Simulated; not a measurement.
System: GaSb (space group I-4m2).

Calculation: all-electron LAPW DFT, no spin polarisation; energies at scaled volumes of the given cell, shape and fractions fixed, counted from the fit's minimum, third-order Birch-Murnaghan fit. All runs: no spin polarisation.

k mesh 10×10×10; occupations Fermi–Dirac; smearing width 0.05 eV; potentials all electron LAPW, scalar relativistic.

What does the calculation give for the energy against volume, with one curve for each functional? The cases: r2SCAN; PBEsol.

The fitted equilibrium volumes, smallest first, are PBEsol 22.877, r2SCAN 23.461 Å³/atom. The fitted bulk moduli, smallest first, are r2SCAN 58.3, PBEsol 61.3 GPa.

r2SCAN:
| volume (Å³/atom) | energy (meV/atom) |
| --- | --- |
| 22.67 | 5.15 |
| 23.15 | 0.74 |
| 23.64 | 0.24 |
| 24.12 | 3.18 |
| 24.60 | 9.20 |
| 25.08 | 17.94 |
| 25.57 | 29.09 |

PBEsol:
| volume (Å³/atom) | energy (meV/atom) |
| --- | --- |
| 22.67 | 0.35 |
| 23.15 | 0.63 |
| 23.64 | 4.54 |
| 24.12 | 11.69 |
| 24.60 | 21.69 |
| 25.08 | 34.24 |
| 25.57 | 49.04 |

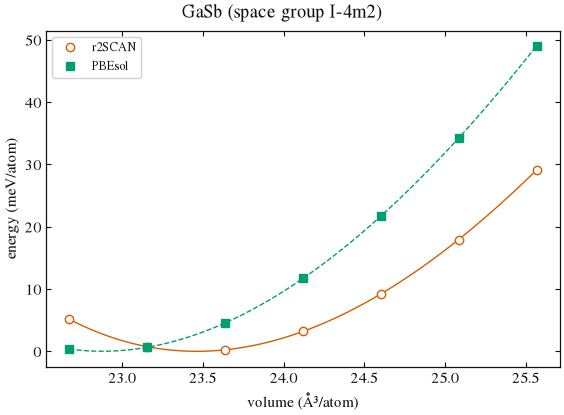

Caveats: the atomic fractions, and in a volume scan the shape, are frozen while scaling, which makes layered, chain and framework solids too stiff.

Wall time of the runs with 2 atoms in the input: PBEsol equation of state, 5.5 min; r2SCAN equation of state, 6.6 min. They ran on one thread of Arm Neoverse V1. Each time covers all that its run computed. The hosts were shared, and the program was a development build.
